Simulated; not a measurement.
# SiO2 (P4_32_12): settings compared

Aim: see how the results for SiO2 move with the level of theory and the settings. Levels: LDA, r2SCAN. Tasks: band structure.

Program: an electronic-structure code. These are calculated values, not measurements. Logs are shortened: lines on timing, memory, paths and dates and some standing lists are left out, and cuts for length are marked.

## Step 1: The structure

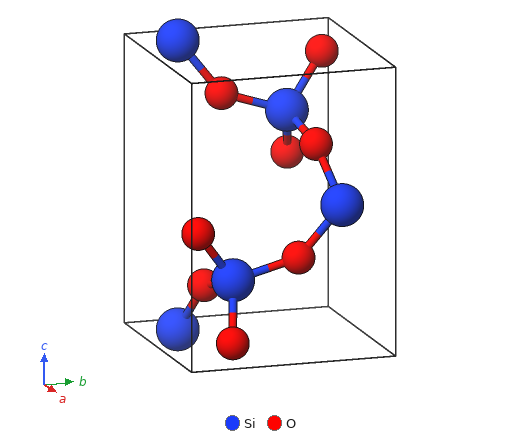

The structure, seen slightly off an axis (silicon blue, oxygen red).

The cell comes from a database or a generator and needn't be the stable form of this composition.

## Step 2: Band structure, LDA

input.yaml reads:

```yaml
crystal:
  lattice:
    - [4.97558882, 0.0, 0.0]
    - [0.0, 4.97558882, 0.0]
    - [0.0, 0.0, 6.90088944]
  atoms:
    - { symbol: Si, position: [0.80324656, 0.80324656, 0.5] }
    - { symbol: Si, position: [0.69675344, 0.30324656, 0.25] }
    - { symbol: Si, position: [0.30324656, 0.69675344, 0.75] }
    - { symbol: Si, position: [0.19675344, 0.19675344, 0.0] }
    - { symbol: O, position: [0.76175763, 0.11038707, 0.43204156] }
    - { symbol: O, position: [0.88961293, 0.23824237, 0.06795844] }
    - { symbol: O, position: [0.11038707, 0.76175763, 0.56795844] }
    - { symbol: O, position: [0.26175763, 0.38961293, 0.81795844] }
    - { symbol: O, position: [0.23824237, 0.88961293, 0.93204156] }
    - { symbol: O, position: [0.73824237, 0.61038707, 0.31795844] }
    - { symbol: O, position: [0.38961293, 0.26175763, 0.18204156] }
    - { symbol: O, position: [0.61038707, 0.73824237, 0.68204156] }
hamiltonian:
  xc: lda
  pseudopotentials: { kind: paw }
kpoints:
  mp_grid: { grid: [6, 6, 4] }
  band_path:
    path:
      - [[0.0, 0.0, 0.0], [0.0, 0.5, 0.0], [0.5, 0.5, 0.0], [0.0, 0.0, 0.0], [0.0, 0.0, 0.5], [0.0, 0.5, 0.5], [0.5, 0.5, 0.5], [0.0, 0.0, 0.5]]
      - [[0.0, 0.5, 0.0], [0.0, 0.5, 0.5]]
      - [[0.5, 0.5, 0.0], [0.5, 0.5, 0.5]]
    npoints: 10
scf:
  occupations: { method: fermi_dirac, width: 0.05 }
  n_extra_bands: 30
output:
  forces: true
  stress: true
  eigenvalues: true
  fatbands: true
```

Potentials or basis: built-in PAW.

The run is started by

```
dft run input.yaml --threads 4 --pin off --max-ram 11264MiB --backend cpu --events-out ev --progress --plain --runs-dir out
```

What it wrote:

```text
Warning: RAYON_NUM_THREADS=4 ignored (pool sized by the plan → 4); use --threads N
scf.n_extra_bands = 30 over 32 filled bands (N_el = 64.0): the run solves 62 bands
Engine: dft, aarch64-unknown-linux-gnu
Pseudopotentials: kind: paw
Pseudopotential: Si, paw, valence charge 4, recommended cutoff 420 eV (normal), Si.paw
Pseudopotential: O, paw, valence charge 6, recommended cutoff 420 eV (normal), O.paw
Functional definition: SPW92
  exchange = slater_x
  correlation = pw_c
Crystal: 12 atoms, lattice volume = 170.842 Å³
Basis set: ecut = 420 eV, 3355 PW (Γ)
Bands: 62, of which v1, the nominal top of the filled ones, is band 32 counted from 1 (31 counted from 0)
Symmetry: 8 space group operations
Space group: P43212 (ITA 96), of the structure as read, at distance tolerance 5.5e-5 Å
k-points: 30 of 144 (time reversal used)
Non-local potential: Si, projectors of the file, l = 0: 2, l = 1: 2, l = 2: 2
Non-local potential: O, projectors of the file, l = 0: 2, l = 1: 2, l = 2: 1
PAW form: soft (Blöchl's): semilocal exchange-correlation on the pseudo side does not see the compensation charge
PAW frozen core: Si, regenerated for the run's functional, and the local potential with it (the file was generated under x = pbe(κ = 0.804, μ = 0.2195149727645171), c = pbe(β = 0.06672455060314922))
PAW frozen core: O, regenerated for the run's functional, and the local potential with it (the file was generated under x = pbe(κ = 0.804, μ = 0.2195149727645171), c = pbe(β = 0.06672455060314922))
PAW one-centre angular grid: Si, 110 points (default); XC on 64 Gauss nodes
PAW one-centre angular grid: O, 110 points (default); XC on 64 Gauss nodes
Initial density: superposition of atomic densities (neutral atoms: chi_scale 0, normalization atom), corrected by the library's trained network
Initial wavefunctions: pseudopotential atomic-orbital guess
Functional: x = slater, c = lda
SCF iter   1: F=—  HF=-6890.801357 eV  |F-HF|=—  |Δ(HF+E_count)|=         —  Δρ=1.23e-2  dr2=2.30e-1  ethr=1.77e-3  ⟨swp⟩=6.0  Hψ=9474  notcnv=0  defer=409
preconditioner: auto → Resta (q_TF=auto, 2.316 Å⁻¹)  ε∞=2.4  [insulator: Δε(μ)=5.325 eV  Ē_g=19.228 eV  σ=0.050 eV  W_gap=1.00  n_scr=36 (ndim 8)  ℏωp=22.7 eV  f_vac=0.221  D(μ)=0.00/eV (n_scr^D=0)  ε∞_Penn≈2.4]
SCF iter   2: F=—  HF=-6890.737150 eV  |F-HF|=—  |Δ(HF+E_count)|=   6.42e-2  Δρ=3.55e-3  dr2=6.59e-3  ethr=3.60e-4  ⟨swp⟩=3.0  Hψ=3260  notcnv=0  defer=695
SCF iter   3: F=—  HF=-6890.734967 eV  |F-HF|=—  |Δ(HF+E_count)|=   2.18e-3  Δρ=1.46e-3  dr2=2.02e-3  ethr=1.03e-5  ⟨swp⟩=2.1  Hψ=1843  notcnv=0  defer=695
SCF iter   4: F=—  HF=-6890.734377 eV  |F-HF|=—  |Δ(HF+E_count)|=   5.90e-4  Δρ=4.41e-4  dr2=2.06e-4  ethr=3.15e-6  ⟨swp⟩=1.0  Hψ=1165  notcnv=0  defer=695
SCF iter   5: F=—  HF=-6890.734327 eV  |F-HF|=—  |Δ(HF+E_count)|=   5.04e-5  Δρ=6.28e-5  dr2=5.25e-6  ethr=3.23e-7  ⟨swp⟩=1.5  Hψ=1473  notcnv=0  defer=695
SCF iter   6: F=—  HF=-6890.734330 eV  |F-HF|=—  |Δ(HF+E_count)|=   3.39e-6  Δρ=7.47e-6  dr2=6.51e-8  ethr=1.56e-10  ⟨swp⟩=13.5  Hψ=12969  notcnv=0
SCF iter   7: F=-6890.734330 eV  HF=-6890.734330 eV  |F-HF|=4.42e-10  |Δ(HF+E_count)|=   1.91e-8  Δρ=7.85e-7  dr2=8.65e-10  ethr=1.02e-10  ⟨swp⟩=2.1  Hψ=4737  notcnv=0
SCF 1 converged in 7 iterations: F = -6890.734330 eV  dr2 = 8.65e-10
NSCF: frozen V_eff on 93 k-points
SCF converged after 7 iterations
Free energy (F): -6890.734330 eV
Harris-Foulkes:  -6890.734330 eV  (|F-HF|=4.42e-10)
Internal energy: -6890.734330 eV  (E = F + TS)
E sigma→0 (E₀):  -6890.734330 eV
Fermi energy:    3.895372 eV
--- Per-component energies (eV) ---
  E_band       = -368.247629
  E_kinetic    = 1600.732628
  E_local      = -4464.556612  (includes V_loc(G=0)·N_el)
  E_nonlocal   = 501.773450
  E_hartree    = 1625.331833
  E_xc         = -802.460653
  E_vxc        = -939.012820  (∫ρ·V_xc dr)
  E_paw        = -3132.040252  (= ΣΔE_a)
  E_vpaw       = -317.870417  (= ΣTr[D̂ρ^β])
  E_aug_tail   = 0.021265  (compensation charges beyond the density's cutoff)
  E_ewald      = -2220.648685
  E_core_change = 1.112695  (= ΣΔE_core)
  E_smearing   = -0.000000  (= −TS)
  E_closure    = -0.000000  (closes the sum)
  Σ components = -6890.734330   (vs F -6890.734330, Δ=0.00e0)
--- Forces (eV/Å), atoms counted from 1 ---
  atom   1  Si    -0.03214736    -0.03214736    -0.00000000
  atom   2  Si     0.03214736    -0.03214736    -0.00000000
  atom   3  Si    -0.03214736     0.03214736     0.00000000
  atom   4  Si     0.03214736     0.03214736     0.00000000
  atom   5  O      0.00121715    -0.04658053    -0.07548643
  atom   6  O      0.04658053    -0.00121715     0.07548643
  atom   7  O     -0.04658053     0.00121715     0.07548643
  atom   8  O      0.00121715     0.04658053     0.07548643
  atom   9  O     -0.00121715     0.04658053    -0.07548643
  atom  10  O     -0.00121715    -0.04658053     0.07548643
  atom  11  O      0.04658053     0.00121715    -0.07548643
  atom  12  O     -0.04658053    -0.00121715    -0.07548643
  max |Σ_I F_I| component: 3.47e-17 eV/Å
--- Stress (GPa, compression-positive) ---
       -1.627808       0.000000       0.000000
        0.000000      -1.627808       0.000000
        0.000000       0.000000      -1.499001
  P = ⅓ Tr σ = -1.5849 GPa (-15.849 kbar)
--- Band table (eV; the first three rows and the last of 30) ---
  k-point 0: bands = ["-18.1023", "-17.1676", "-17.1676", "-15.9537", "-15.9085", "-15.9076", "-15.8948", "-15.8948", "-8.4017", "-6.2752", "-6.2752", "-4.7196", "-4.5994", "-4.5994", "-4.1015", "-3.9283", "-1.9008", "-1.8815", "-1.8815", "-1.3115", "-1.1849", "-0.8988", "-0.6774", "-0.6521", "-0.6521", "-0.2001", "-0.2001", "-0.1675", "0.4229", "0.8049", "0.8049", "1.1153", "6.6040", "9.6773", "9.6773", "10.1833", "10.1833", "10.4830", "10.9823", "11.8837", "11.9835", "11.9835", "12.2711", "12.4427", "12.6288", "13.0401", "13.0401", "13.4906", "13.4906", "13.8569", "14.2748", "14.6325", "15.5616", "15.5616", "15.7172", "16.4145", "16.8144", "17.4447", "17.6456", "17.9200", "17.9200", "18.3889"]
  k-point 1: bands = ["-18.0368", "-17.5466", "-16.7511", "-16.0639", "-15.9063", "-15.9059", "-15.8980", "-15.8954", "-8.2217", "-7.0357", "-5.5851", "-4.8069", "-4.5771", "-4.4840", "-4.2094", "-4.0317", "-1.8448", "-1.8374", "-1.7572", "-1.2626", "-1.1185", "-0.8794", "-0.8334", "-0.7516", "-0.6884", "-0.5610", "-0.0381", "0.2394", "0.4664", "0.5986", "0.7793", "1.0006", "6.9592", "8.9685", "9.8946", "10.2735", "10.5144", "10.5974", "10.7714", "11.7386", "11.7748", "12.1253", "12.1386", "12.2361", "12.7559", "12.8872", "13.2955", "13.5153", "13.5784", "13.9124", "14.2361", "14.5822", "15.1520", "15.9303", "16.0673", "16.2721", "17.1614", "17.3654", "17.5490", "17.8072", "17.8684", "18.3014"]
  k-point 2: bands = ["-17.8459", "-17.8459", "-16.3568", "-16.3568", "-15.9027", "-15.9027", "-15.9001", "-15.9001", "-7.7290", "-7.7290", "-5.0839", "-5.0839", "-4.4219", "-4.4219", "-4.2654", "-4.2654", "-1.7883", "-1.7883", "-1.4451", "-1.4451", "-0.9828", "-0.9828", "-0.7962", "-0.7962", "-0.7870", "-0.7870", "0.2553", "0.2553", "0.5639", "0.5639", "0.7214", "0.7214", "7.8649", "7.8649", "10.2711", "10.2711", "10.5944", "10.5944", "11.3052", "11.3052", "11.4932", "11.4932", "12.3728", "12.3728", "12.8221", "12.8221", "13.1381", "13.1381", "14.2143", "14.2143", "14.5371", "14.5371", "15.0843", "15.0843", "16.4562", "16.4562", "17.4305", "17.4305", "17.4400", "17.4400", "18.2613", "18.2613"]
  k-point 29: bands = ["-17.1317", "-17.1317", "-17.1317", "-17.1317", "-15.9753", "-15.9753", "-15.9753", "-15.9753", "-6.3100", "-6.3100", "-6.3100", "-6.3100", "-3.9628", "-3.9628", "-3.9628", "-3.9628", "-1.9209", "-1.9209", "-1.9209", "-1.9209", "-1.1599", "-1.1599", "-1.1599", "-1.1599", "-0.2393", "-0.2393", "-0.2393", "-0.2393", "0.5045", "0.5045", "0.5045", "0.5045", "10.0822", "10.0822", "10.0822", "10.0822", "10.7066", "10.7066", "10.7066", "10.7066", "11.2261", "11.2261", "11.2261", "11.2261", "13.7377", "13.7377", "13.7377", "13.7377", "14.0707", "14.0707", "14.0707", "14.0707", "15.8600", "15.8600", "15.8600", "15.8600", "17.2986", "17.2986", "17.2986", "17.2986", "18.7972", "18.7972"]
```

Run time: 48 s. Hardware: 4 threads of Arm Neoverse V1, shared host; peak memory 0.79 GiB.

What came out:

| Item | Value |
| --- | --- |
| Free energy | -6890.7343 eV |
| Pressure | -1.6 GPa |
| Largest force | 0.089 eV/Å |
| Band gap on the k mesh | 5.49 eV, direct |
| Band gap along the path | 5.49 eV, direct |

Forces on the atoms (eV/Å):
```
Si  -0.032 -0.032  0.000
Si   0.032 -0.032  0.000
Si  -0.032  0.032  0.000
Si   0.032  0.032  0.000
O    0.001 -0.047 -0.075
O    0.047 -0.001  0.075
O   -0.047  0.001  0.075
O    0.001  0.047  0.075
O   -0.001  0.047 -0.075
O   -0.001 -0.047  0.075
O    0.047  0.001 -0.075
O   -0.047 -0.001 -0.075
```

Stress tensor (GPa, compression positive):
```
-1.63  0.00  0.00
 0.00 -1.63  0.00
 0.00  0.00 -1.50
```

Levels at the corners of the path, in eV from the valence-band top:
| point | band 30 | band 31 | band 32 | band 33 | band 34 | band 35 |
| --- | --- | --- | --- | --- | --- | --- |
| Γ | -0.31 | -0.31 | 0.00 | 5.49 | 8.56 | 8.56 |
| X | -0.66 | -0.50 | -0.50 | 7.54 | 7.54 | 8.98 |
| M | -0.60 | -0.54 | -0.54 | 8.47 | 8.47 | 8.61 |
| Γ | -0.31 | -0.31 | 0.00 | 5.49 | 8.56 | 8.56 |
| Z | -0.55 | -0.39 | -0.39 | 6.75 | 6.75 | 9.16 |
| R | -0.93 | -0.18 | -0.18 | 7.89 | 7.89 | 8.70 |
| A | -0.61 | -0.61 | -0.61 | 8.97 | 8.97 | 8.97 |
| Z | -0.55 | -0.39 | -0.39 | 6.75 | 6.75 | 9.16 |
| X | -0.66 | -0.50 | -0.50 | 7.54 | 7.54 | 8.98 |
| R | -0.93 | -0.18 | -0.18 | 7.89 | 7.89 | 8.70 |
| M | -0.60 | -0.54 | -0.54 | 8.47 | 8.47 | 8.61 |
| A | -0.61 | -0.61 | -0.61 | 8.97 | 8.97 | 8.97 |

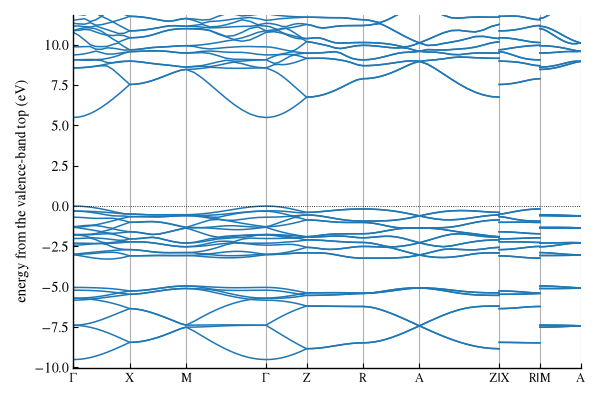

Bands along the path. Deeper bands lie below the picture.

Caveat: the pressure holds a Pulay correction of +0.7 GPa for the finite cutoff; the PAW data sets come from PBE, with cores solved anew for the run's functional, which leaves a small shift of forces and pressure. LDA gaps usually lie below the measured ones, often by a third to a half.

(Part 1 of 2 ends here.)
